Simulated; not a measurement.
**W18HSe36: single-point calculation (part 2 of 2)**

Continued. System: W18HSe36 (defect cell, 55 atoms in the cell). Method: DFT PBE, scalar-relativistic, plane waves, PAW, spin-polarised; cutoff 420 eV, 3×3×1 k-mesh, Gaussian smearing of 0.05 eV, collinear spins. The structure derives from a Materials Project entry.

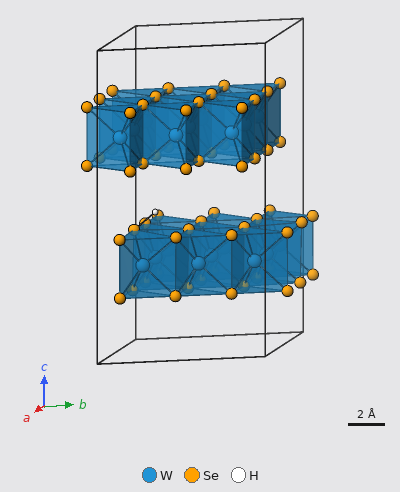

Fig. 1: The structure as given in the input (polyhedral view of the cell of the calculation, with the vacuum cut short, seen slightly off an axis; polyhedra are completed across the faces of the cell). An atom can appear more than once, as a periodic image.

### Log, continued
```
  atom  55  H     -0.00221053    -0.01130989    -0.00369581
  max |Σ_I F_I| component: 5.87e-6 eV/Å
--- Band table (eV; the first three rows and the last of 10) ---
  k-point 0 ↑: bands = ["-69.6856", "-69.6791", "-69.6790", "-69.6790", "-69.6788", "-69.6788", "-69.6784", "-69.6755", "-69.6753", "-69.6676", ... 225 levels left out ..., "-33.8779", "-33.8779", "-33.8778", "-33.8777", "-33.8775", "-33.8775", "-33.8719", "-33.8601", "-33.8572", "-33.8534", "-33.8465", "-33.8404", "-33.8404", "-33.8403", "-33.8367", "-33.8086", "-33.7996", "-10.4023", "-10.3798", "-9.4218", "-9.1573", "-9.1027", "-9.0688", "-9.0672", "-9.0658", "-9.0655", "-9.0647", "-9.0646", "-9.0508",
      "-9.0507", "-9.0320", "-9.0255", "-9.0175", "-8.6659", "-8.5085", "-8.5062", "-8.5050", "-8.5044", "-8.5043", "-8.5034", "-8.4902", "-8.4861", "-8.4746", "-8.4715", "-8.4653", "-8.1912", "-8.1886", "-8.1881", "-8.1603", "-8.0643", "-8.0639", "-8.0582", "-8.0459", "-2.2319", "-1.8132", "-1.5807", "-1.1047", "-1.0952", "-1.0950", "-1.0919", "-1.0899", "-1.0867", "-1.0739", "-1.0602", "-1.0526", "-1.0447", "-1.0174", "-1.0109", "-0.9857",
      "-0.9836", "-0.9265", "-0.8998", "-0.8862", "-0.8854", "-0.8627", "-0.6214", "-0.1601", "-0.1450", "-0.1327", "-0.1295", "-0.1268", "-0.0984", "-0.0527", "-0.0520", "-0.0450", "-0.0388", "-0.0348", "-0.0287", "0.0023", "0.0054", "0.0060", "0.0150", "0.0162", "0.0205", "0.0251", "0.0305", "0.0400", "0.0435", "0.0519", "0.0557", "0.0705", "0.0864", "0.0882", "0.5168", "0.5833", "0.5851", "0.6059", "1.0176", "1.0403",
      "1.0548", "1.0553", "1.3803", "1.6792", "1.6793", "1.6801", "1.6805", "1.6808", "1.6810", "1.6872", "1.6973", "1.7074", "1.7096", "1.7203", "1.7288", "1.9518", "1.9742", "1.9756", "1.9776", "1.9809", "1.9810", "1.9996", "2.0309", "2.1170", "2.2826", "2.3059", "2.3062", "2.3198", "2.3266", "2.3569", "2.3990", "2.4107", "2.4235", "2.4293", "2.4370", "2.4514", "2.9725", "3.0038", "3.0690", "3.0719",
      "3.0723", "3.0731", "3.0740", "3.0744", "3.0746", "3.0775", "3.0859", "3.0860", "3.0895", "3.0950", "3.0970", "3.1030", "3.1039", "3.1081", "3.1086", "3.1135", "3.1214", "3.1288", "3.1304", "3.1312", "3.1424", "3.1476", "3.1718", "3.2276", "3.8474", "4.0796", "4.2064", "4.3091", "4.3163", "4.3514", "4.9876", "5.8728", "5.8728", "5.8988", "5.9112", "6.3073", "6.3263", "6.3497", "6.3522", "6.3591",
      "6.4252", "6.5109", "6.5130", "6.5380", "6.5408", "6.5486", "6.5536", "6.5594", "6.5604", "6.5606", "6.5607"]
  k-point 1 ↑: bands = ["-69.6846", "-69.6819", "-69.6799", "-69.6798", "-69.6774", "-69.6774", "-69.6768", "-69.6760", "-69.6758", "-69.6675", ... 225 levels left out ..., "-33.8842", "-33.8813", "-33.8797", "-33.8796", "-33.8773", "-33.8738", "-33.8732", "-33.8675", "-33.8655", "-33.8631", "-33.8610", "-33.8482", "-33.8463", "-33.8451", "-33.8342", "-33.8191", "-33.8127", "-10.2309", "-10.2033", "-9.7477", "-9.7154", "-9.3986", "-9.2974", "-9.2948", "-9.2691", "-9.1228", "-9.0639", "-8.8828", "-8.8207",
      "-8.7382", "-8.6897", "-8.6881", "-8.6644", "-8.6264", "-8.6154", "-8.6091", "-8.5895", "-8.5490", "-8.5351", "-8.3774", "-8.3349", "-8.3339", "-8.3259", "-8.3211", "-8.3185", "-8.2949", "-8.2854", "-8.2649", "-8.2452", "-8.1418", "-8.1418", "-8.1337", "-8.1222", "-2.2500", "-1.8374", "-1.7698", "-1.6010", "-1.4749", "-1.3957", "-1.3913", "-1.3629", "-1.2984", "-1.2722", "-1.2676", "-1.2542", "-1.1320", "-1.0048", "-0.9009", "-0.7970",
      "-0.7970", "-0.7562", "-0.7549", "-0.7079", "-0.6790", "-0.6349", "-0.6208", "-0.6081", "-0.4082", "-0.4003", "-0.3923", "-0.3787", "-0.2655", "-0.1880", "-0.1737", "-0.1329", "-0.0331", "0.1027", "0.1166", "0.1466", "0.1798", "0.1961", "0.2757", "0.3069", "0.3247", "0.3448", "0.3533", "0.3674", "0.4744", "0.4814", "0.5297", "0.5349", "0.7478", "0.9347", "0.9597", "0.9854", "1.0092", "1.0263", "1.0452", "1.0461",
      "1.0529", "1.0750", "1.1609", "1.1817", "1.2036", "1.2299", "1.3207", "1.3288", "1.3808", "1.3810", "1.3883", "1.4191", "1.4539", "1.4685", "1.5444", "1.8097", "1.9936", "2.1523", "2.1565", "2.1650", "2.1848", "2.1866", "2.1979", "2.2053", "2.2092", "2.2220", "2.2523", "2.2538", "2.2634", "2.2822", "2.3168", "2.3874", "2.4076", "2.4195", "2.4318", "2.4321", "2.4553", "2.4578", "2.5923", "2.6381",
      "2.6637", "2.7244", "2.7944", "2.8050", "2.8285", "2.8482", "2.8802", "2.9098", "3.0597", "3.1823", "3.2495", "3.2864", "3.3381", "3.3596", "3.4521", "3.4723", "3.4740", "3.5060", "3.5089", "3.5433", "3.5729", "3.6264", "3.6282", "3.6629", "3.8236", "3.9050", "3.9834", "3.9892", "4.0147", "4.0277", "4.8339", "5.9467", "5.9983", "6.1470", "6.1522", "6.2166", "6.2789", "6.2855", "6.3141", "6.3250",
      "6.3408", "6.3606", "6.4219", "6.4773", "6.5411", "6.6422", "6.6528", "6.6568", "6.6781", "6.7249", "6.7271"]
  k-point 2 ↑: bands = ["-69.6846", "-69.6819", "-69.6799", "-69.6798", "-69.6774", "-69.6773", "-69.6768", "-69.6760", "-69.6758", "-69.6676", ... 225 levels left out ..., "-33.8841", "-33.8817", "-33.8797", "-33.8796", "-33.8791", "-33.8748", "-33.8705", "-33.8681", "-33.8655", "-33.8610", "-33.8598", "-33.8526", "-33.8476", "-33.8463", "-33.8323", "-33.8264", "-33.8047", "-10.2298", "-10.2032", "-9.7514", "-9.7156", "-9.3966", "-9.2968", "-9.2952", "-9.2633", "-9.1277", "-9.0641", "-8.8922", "-8.8207",
      "-8.7283", "-8.6895", "-8.6882", "-8.6668", "-8.6266", "-8.6144", "-8.6093", "-8.5844", "-8.5485", "-8.5288", "-8.3855", "-8.3347", "-8.3341", "-8.3224", "-8.3215", "-8.3139", "-8.2981", "-8.2935", "-8.2648", "-8.2466", "-8.1421", "-8.1414", "-8.1329", "-8.1218", "-2.2408", "-1.8366", "-1.7603", "-1.5934", "-1.4607", "-1.3952", "-1.3909", "-1.3599", "-1.3134", "-1.2712", "-1.2684", "-1.2461", "-1.1571", "-1.0142", "-0.8963", "-0.7971",
      "-0.7969", "-0.7573", "-0.7364", "-0.7055", "-0.6606", "-0.6414", "-0.6193", "-0.6156", "-0.4883", "-0.3990", "-0.3945", "-0.3678", "-0.2536", "-0.1925", "-0.1722", "-0.1448", "-0.0099", "0.1037", "0.1168", "0.1417", "0.1819", "0.1934", "0.2721", "0.3059", "0.3261", "0.3442", "0.3476", "0.3809", "0.4387", "0.4884", "0.5149", "0.5470", "0.8255", "0.9231", "0.9552", "0.9879", "1.0037", "1.0265", "1.0334", "1.0490",
      "1.0574", "1.0914", "1.1583", "1.1818", "1.2040", "1.2304", "1.2888", "1.3265", "1.3585", "1.3857", "1.3881", "1.4177", "1.4539", "1.4931", "1.5375", "1.7833", "1.9458", "2.1521", "2.1531", "2.1760", "2.1809", "2.1867", "2.1962", "2.2052", "2.2117", "2.2260", "2.2518", "2.2543", "2.2610", "2.2999", "2.3569", "2.3887", "2.4120", "2.4230", "2.4319", "2.4319", "2.4378", "2.4763", "2.5922", "2.6102",
      "2.6512", "2.7828", "2.7946", "2.8207", "2.8320", "2.8401", "2.9022", "2.9119", "3.0409", "3.1597", "3.2511", "3.2843", "3.3145", "3.3428", "3.4617", "3.4729", "3.4764", "3.5031", "3.5164", "3.5525", "3.6168", "3.6259", "3.6319", "3.6545", "3.8256", "3.9292", "3.9827", "3.9903", "4.0086", "4.0245", "4.8567", "5.9521", "6.0244", "6.1136", "6.1584", "6.2026", "6.2776", "6.2886", "6.3109", "6.3261",
      "6.3428", "6.3629", "6.4078", "6.4726", "6.5068", "6.6411", "6.6437", "6.6684", "6.6796", "6.6940", "6.7441"]
  k-point 4 ↓: bands = ["-69.6842", "-69.6815", "-69.6795", "-69.6794", "-69.6771", "-69.6769", "-69.6763", "-69.6754", "-69.6752", "-69.6657", ... 225 levels left out ..., "-33.8791", "-33.8789", "-33.8738", "-33.8649", "-33.8604", "-33.8601", "-33.8585", "-33.8522", "-33.8493", "-33.8460", "-33.8456", "-33.8346", "-33.8207", "-33.8183", "-33.7217", "-33.6672", "-33.5620", "-10.2168", "-10.1989", "-9.7345", "-9.7133", "-9.3717", "-9.2962", "-9.2947", "-9.2536", "-9.1169", "-9.0633", "-8.8780", "-8.8200",
      "-8.7183", "-8.6889", "-8.6878", "-8.6592", "-8.6230", "-8.6137", "-8.6081", "-8.5785", "-8.5481", "-8.5223", "-8.3766", "-8.3343", "-8.3338", "-8.3216", "-8.3211", "-8.3075", "-8.2932", "-8.2877", "-8.2645", "-8.2423", "-8.1417", "-8.1411", "-8.1292", "-8.1150", "-2.0375", "-1.8355", "-1.7369", "-1.5817", "-1.4345", "-1.3940", "-1.3892", "-1.3466", "-1.2979", "-1.2702", "-1.2673", "-1.2298", "-1.1307", "-1.0033", "-0.8729", "-0.7968",
      "-0.7964", "-0.7456", "-0.7251", "-0.6999", "-0.6541", "-0.6384", "-0.6076", "-0.6037", "-0.4671", "-0.3978", "-0.3936", "-0.3569", "-0.2348", "-0.1880", "-0.1693", "-0.1323", "0.0182", "0.1097", "0.1218", "0.1451", "0.1904", "0.2051", "0.2839", "0.3105", "0.3294", "0.3453", "0.3606", "0.4011", "0.4578", "0.4919", "0.5187", "0.5566", "0.8509", "0.9361", "0.9631", "0.9915", "1.0062", "1.0303", "1.0401", "1.0514",
      "1.0677", "1.1054", "1.1678", "1.1853", "1.2095", "1.2490", "1.3081", "1.3324", "1.3658", "1.3885", "1.3966", "1.4355", "1.4545", "1.5142", "1.5624", "1.8016", "1.9620", "2.1530", "2.1687", "2.1797", "2.1875", "2.1933", "2.2055", "2.2069", "2.2210", "2.2416", "2.2544", "2.2552", "2.2785", "2.3201", "2.3688", "2.3950", "2.4141", "2.4319", "2.4324", "2.4338", "2.4527", "2.4983", "2.5928", "2.6344",
      "2.6695", "2.7913", "2.7952", "2.8297", "2.8407", "2.8589", "2.9095", "2.9208", "3.0534", "3.1685", "3.2544", "3.3051", "3.3291", "3.3454", "3.4705", "3.4740", "3.4875", "3.5234", "3.5439", "3.5739", "3.6259", "3.6270", "3.6541", "3.6800", "3.8470", "3.9616", "3.9847", "3.9956", "4.0230", "4.0496", "5.3107", "5.9639", "6.0387", "6.1296", "6.1685", "6.2186", "6.2891", "6.2926", "6.3276", "6.3501",
      "6.3638", "6.3860", "6.4317", "6.4996", "6.5504", "6.6434", "6.6763", "6.6864", "6.6894", "6.7110", "6.7536"]
--- Löwdin populations: 55 sites ---
  site symbol       q [e]    m [muB]
     0      W     13.5970     0.0028
     1      W     13.5970     0.0006
     2      W     13.5969     0.0005
     3      W     13.5973     0.0006
     4      W     13.5970     0.0003
     5      W     13.5969     0.0005
     6      W     13.5970     0.0028
     7      W     13.5970     0.0003
     8      W     13.5970     0.0024
     9      W     13.5950     0.0045
    10      W     13.5983     0.0461
    11      W     13.5970     0.0009
    12      W     13.6135     0.0030
    13      W     13.5983     0.0458
    14      W     13.6115     0.4657
    15      W     13.6136     0.0032
    16      W     13.5995     0.0048
    17      W     13.5970     0.0008
    18     Se     16.0969     0.0000
    19     Se     16.0970     0.0001
    20     Se     16.0968     0.0000
    21     Se     16.0971     0.0002
    22     Se     16.0970     0.0001
    23     Se     16.0971     0.0002
    24     Se     16.0971     0.0002
    25     Se     16.0969     0.0001
    26     Se     16.0968     0.0000
    27     Se     16.1026     0.0164
    28     Se     16.1002    -0.0001
    29     Se     16.1056     0.0075
    30     Se     15.9829     0.0409
    31     Se     16.0905     0.0016
    32     Se     16.1055     0.0075
    33     Se     16.1026     0.0164
    34     Se     16.0904     0.0016
    35     Se     16.1006     0.0004
    36     Se     16.0982     0.0002
    37     Se     16.0977     0.0003
    38     Se     16.0982     0.0002
    39     Se     16.1009     0.0005
    40     Se     16.0977     0.0003
    41     Se     16.1005     0.0005
    42     Se     16.1010     0.0005
    43     Se     16.0975     0.0003
    44     Se     16.0982     0.0002
    45     Se     16.0970     0.0156
    46     Se     16.0982     0.0016
    47     Se     16.0927     0.0104
    48     Se     16.0943    -0.0009
    49     Se     16.0956     0.0015
    50     Se     16.0927     0.0105
    51     Se     16.0969     0.0156
    52     Se     16.0956     0.0015
    53     Se     16.1006    -0.0002
    54      H      1.0174     0.2275
  spilling = 0.004558 (of n_electrons = 829.000000)
--- Band densities, each state counted as filled ---
  window                                       electrons  max residual (eV)  cut levels
  e_range: [-0.74, -0.13]            1.000000 + 0.000000             3.3e-6           0
  e_range: [0.14, 0.75]              0.222222 + 1.222222             4.5e-6           0
  e_range: [-0.35, -0.11]            1.000000 + 0.000000             3.3e-6           0
  e_range: [0.12, 0.35]              0.000000 + 1.000000             3.7e-6           0
```

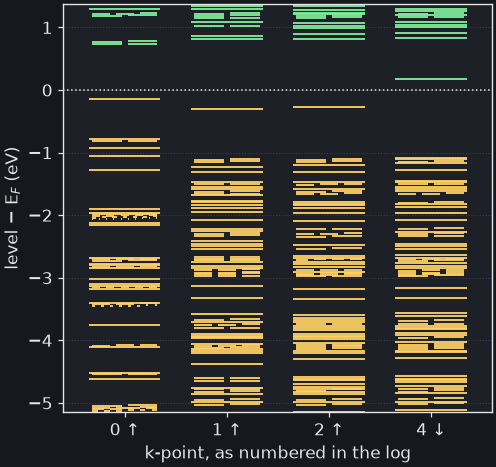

Fig. 2: Kohn–Sham levels near the Fermi level (dotted) at the few k-points that the log prints; levels within 0.02 eV of each other stand side by side. Among these points the highest filled and lowest empty levels are 0.32 eV apart; the gap on the full mesh, 0.29 eV, has an edge at a point that isn't printed.

Time and hardware: the run behind this (55 atoms in its input, 3 SCF iterations) needed 9 min on 8 threads of Intel Xeon Platinum 8259CL (Skylake/Cascade Lake), with a peak memory of 14 GiB. Command: `dft run input.yaml --threads 8 --pin off --max-ram 16384MiB --backend cpu --events-out ev --progress --plain --runs-dir out`. The host was shared, so the time is rough. The program was a development build.
